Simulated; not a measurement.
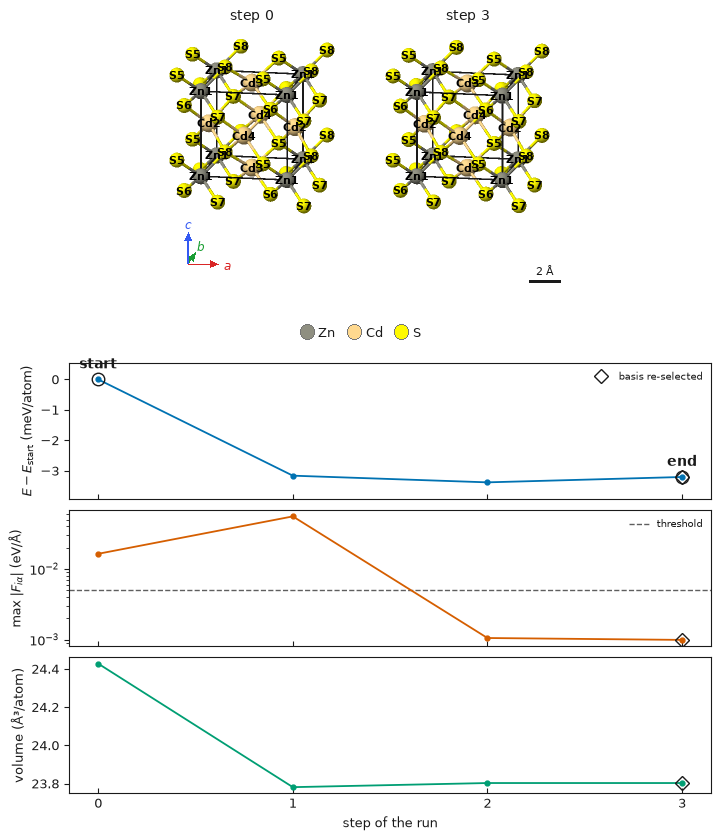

First and last geometry of a relaxation of solid ZnCd3S4 (built on the database structure type), with the history of the run. Style: ball-and-stick. Shown: the cell of the calculation, slightly off an axis.

These are results of DFT, r2SCAN, plane waves, PAW, not measurements. Set-up: plane-wave cutoff 500 eV; k-point mesh 4 × 4 × 4; occupations fermi dirac; smearing width 0.02 eV; no spin polarisation; cell and atoms relaxed; force threshold 0.005 eV/Å.

Did the run converge, and what did it change?

It converged. Over 2 accepted moves (3 points after the start) the energy falls by 3.2 meV per atom. Largest force component: 0.016 eV/Å at the start, 0.00099 eV/Å at the end. Pressure: −1.58 GPa at the start and −0.01 GPa at the end. The SCF was repeated once at an unchanged geometry on a basis and grid sized afresh for the cell, which shifted the energy by 0.2 meV per atom at most. The largest moves relative to the cell, 0.004 Å, are those of S5, S6, S7 and S8. S8 goes along [−1 −1 −1]. Cd and Zn stay in place. The volume changes by −2.6 %, with a = b = c 5.803 → 5.753 Å (−0.9 %). Near-neighbour distances that change, for instance: Zn1–S5 2.381 → 2.357 Å, Cd2–S5 2.560 → 2.539 Å. The space group stays P-43m (No. 215).

The r2SCAN relaxation behind this (8 atoms in its input) took 18 s on 4 threads of Arm Neoverse V2, with a peak memory of 0.91 GiB. Command: `dft run input.yaml --threads 4 --pin off --max-ram 5529MiB --backend cpu --events-out ev --progress --plain --runs-dir out`. The host was shared, so the time is rough. The program was a development build.
